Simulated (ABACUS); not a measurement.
**Cr: 7 runs along one coordinate**

System: Cr (1 atom in the cell).
Method: Kohn-Sham DFT of a periodic cell, PBE, PseudoDojo NC SR 0.4.1 PBE standard, spin-polarised (ABACUS 3.10.1).

The 7 runs differ only in the geometry, by an even scaling of the cell at fixed fractional positions. The structure derives from a Materials Project entry.

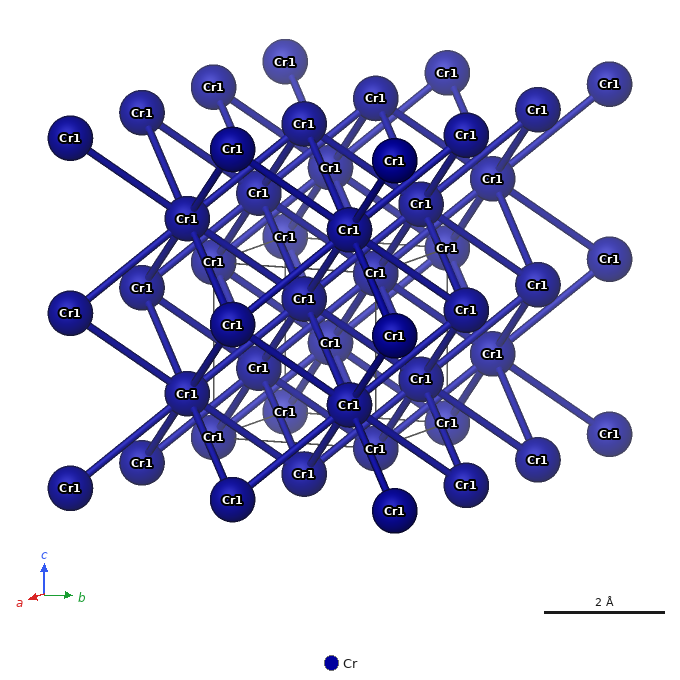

Figure 1. The structure of run 4 (ball-and-stick view of the cell 2 times as large as that of the calculation, set on its symmetry axes, repeated 3 × 2 × 2, seen slightly off an axis; atoms are numbered from 1 in the order of the input).

**The input of run 4**
```
INPUT_PARAMETERS
suffix              Cr
calculation         scf
basis_type          pw
pseudo_dir          ./
symmetry            1
dft_functional      pbe
ecutwfc             95
pseudo_rcut         10
nspin               2
nbands              13
ks_solver           dav
smearing_method     fd
smearing_sigma      0.00367493
scf_thr             1e-08
scf_nmax            100
mixing_type         broyden
mixing_beta         0.4
cal_force           1
cal_stress          1
kpar                4
```

**File STRU of run 4**
```
ATOMIC_SPECIES
Cr 51.9961 Cr.upf

LATTICE_CONSTANT
1.8897261246

LATTICE_VECTORS
-1.4844496776 1.4844496776 1.4844496776
1.4844496776 -1.4844496776 1.4844496776
1.4844496776 1.4844496776 -1.4844496776

ATOMIC_POSITIONS
Direct

Cr
0.0
1
0.0000000000 0.0000000000 0.0000000000 1 1 1 mag 3
```

**File KPT of run 4**
```
K_POINTS
0
Gamma
12 12 12 0 0 0
```

Command:
```bash
OMP_NUM_THREADS=1 mpirun -np 4 abacus > log
```

Run 6 differs from it as follows:
```diff
--1.4844496776 1.4844496776 1.4844496776
-1.4844496776 -1.4844496776 1.4844496776
-1.4844496776 1.4844496776 -1.4844496776
+-1.5039841504 1.5039841504 1.5039841504
+1.5039841504 -1.5039841504 1.5039841504
+1.5039841504 1.5039841504 -1.5039841504
```

**Results, with one run withheld**

| run | volume per atom (Å³) | free energy per atom, from the lowest run given (meV) | pressure (GPa) |
| --- | --- | --- | --- |
| 1 | 12.299 | 0.00 | −14.31 |
| 2 | 12.561 | 26.55 | −18.24 |
| 3 | 12.823 | 59.16 | −21.72 |
| 4 | 13.084 | 97.14 | −24.81 |
| 5 | 13.346 | 139.84 | −27.54 |
| 6 | 13.608 | ? | ? |
| 7 | 13.870 | 237.33 | −32.06 |

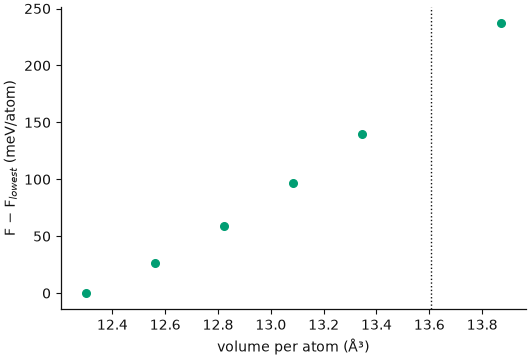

Figure 2. Free energy per atom of the runs given; the dotted line marks run 6.

Estimate the energy of run 6 from the others.

A cubic polynomial in V^(−2/3) (the Birch–Murnaghan form), fitted to the 6 runs given, misses them by at most 0.04 meV per atom. With x = V^(−2/3) − 0.18106 Å⁻², it reads F = 81.36 − 15831 x + 5.2863e+05 x² + 9.7018e+05 x³ (meV per atom). At run 6 it gives 186.78 meV per atom, and the run itself gives 186.74. The slope of the fit gives a pressure −dF/dV of −29.85 GPa there, and the run prints −29.95 GPa. The two needn't agree exactly: the fit is approximate, and the printed stress carries an error of its own. The fit has no minimum inside this range.

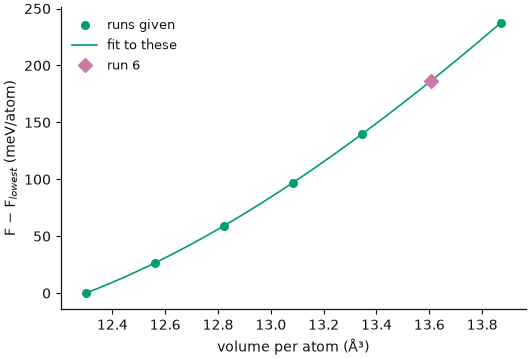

Figure 3. The fit and the withheld run.

**Some lines of the output (run 6)**
```
[...]
 E_Fermi        1.3371146916         18.1923786855
 E_Fermi        1.2006680087         16.3359263253
 E_Fermi        1.1894803916         16.1837109854
 E_Fermi        1.1892076789         16.1800005378
 E_Fermi        1.1871542630         16.1520623822
 E_Fermi        1.1866667227         16.1454290563
 E_Fermi        1.1866131426         16.1447000611
 E_Fermi        1.1866890361         16.1457326446
 E_KS(sigma->0) -177.9872179287      -2421.6403349983
 E_Fermi        1.1866664111         16.1454248165
 final etot is -2421.6437281 eV
 EFERMI = 16.145424816 eV
 TOTAL-PRESSURE: -299.463021 KBAR
 !FINAL_ETOT_IS -2421.6437281365297167 eV
```

Run times: 7 timed runs behind this (PBE equation of state) needed 4.7 to 12 s of wall time each (median 5.9 s), on 4 MPI ranks of Intel Xeon 6975P-C (Granite Rapids). The hosts were shared, so the times are rough.
